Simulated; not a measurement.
YTe: several calculations on one system

Part 1: Vibrations

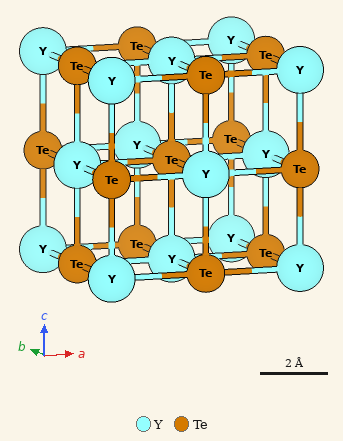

Normal modes of solid YTe at 0.98 times its rest volume, space group Fm-3m (No. 225), at the zone centre. A ball-and-stick model of the conventional cell (4 times the calculation's cell), seen slightly off an axis. Lengths and directions refer to the drawn axes.

The calculation used DFT LDA, scalar-relativistic, plane waves, PAW. (plane-wave cutoff 420 eV; k-point mesh 12 × 12 × 12; occupations fermi dirac; smearing width 0.15 eV; no spin polarisation)

The frequencies depend somewhat on the k-mesh and the smearing.

List the optical modes.

The calculation's cell holds 2 atoms, so there are 3 optical modes, in 1 level. The optical modes span T₁u. No level is unstable.

```
level  symmetry  frequency (cm⁻¹)         activity
    1       T₁u               188  infrared-active
```

In this calculation the crystal has no gap, so free carriers would screen its infrared response.

The displacement patterns (one member of each degenerate set):

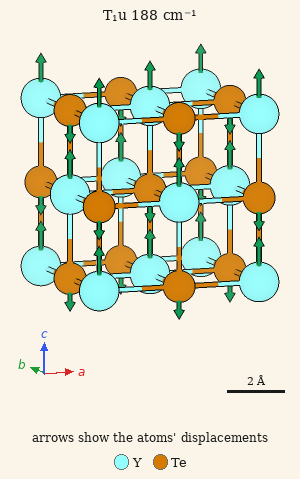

Part 2: Softest mode

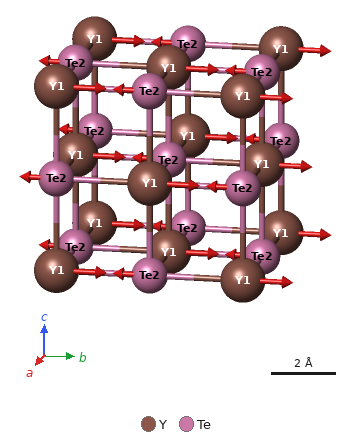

The lowest optical mode of crystalline YTe, space group Fm-3m (No. 225), at the zone centre. Displacements are drawn as red arrows; their common scale and sign are arbitrary. A ball-and-stick model of the conventional cell (4 times the calculation's cell), seen slightly off an axis. Lengths and directions refer to the drawn axes.

Level of theory: DFT LDA, scalar-relativistic, plane waves, PAW. Settings: plane-wave cutoff 420 eV; k-point mesh 12 × 12 × 12; occupations fermi dirac; smearing width 0.15 eV; no spin polarisation.

The frequencies depend somewhat on the k-mesh and the smearing.

Is this crystal at a minimum with respect to the drawn distortion?

Answer. Yes: this softest mode has a real frequency, and so have all others here. That speaks for this wave vector alone: the rest of the zone isn't judged here. This is the T₁u mode (triply degenerate; one member of the set is drawn) at 5.42 THz, the only optical level, infrared-active by symmetry. The Y sublattice moves against the Te sublattice, along b; it stretches short Te–Y bonds (3.02 Å); the kinetic energy is shared as Y 59 %, Te 41 %. In this calculation the crystal has no gap, so free carriers would screen its infrared response.

Part 3: Softest mode

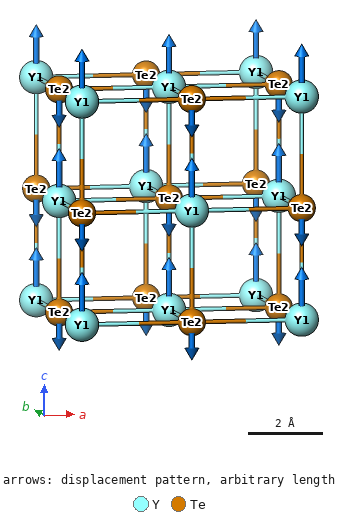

The lowest optical mode of solid YTe at 1.02 times its rest volume, space group Fm-3m (No. 225), at the zone centre. Displacements are drawn as blue arrows; their common scale and sign are arbitrary. A ball-and-stick model of the conventional cell (4 times the calculation's cell), seen slightly off an axis. Lengths and directions refer to the drawn axes.

Computed with DFT LDA, scalar-relativistic, plane waves, PAW. (plane-wave cutoff 420 eV; k-point mesh 12 × 12 × 12; occupations fermi dirac; smearing width 0.15 eV; no spin polarisation)

The frequencies depend somewhat on the k-mesh and the smearing.

Is this crystal at a minimum with respect to the drawn distortion?

Yes: this softest mode has a real frequency, and so have all others here. That speaks for this wave vector alone: the rest of the zone isn't judged here. This is the T₁u mode (triply degenerate; one member of the set is drawn) at 5.21 THz, the only optical level, infrared-active by symmetry. The Y sublattice moves against the Te sublattice, along c; it stretches short Te–Y bonds (3.04 Å); the kinetic energy is shared as Y 59 %, Te 41 %. In this calculation the crystal has no gap, so free carriers would screen its infrared response.

Cost: 3 timed runs behind this (LDA phonon) took 36 to 42 s of wall time each, on one thread of Arm Neoverse V2. Launch command: `dft run input.yaml --threads 1 --pin off --max-ram 3072MiB --backend cpu --events-out ev --progress --plain --runs-dir out`. The hosts were shared, so the times are rough. The program was a development build.
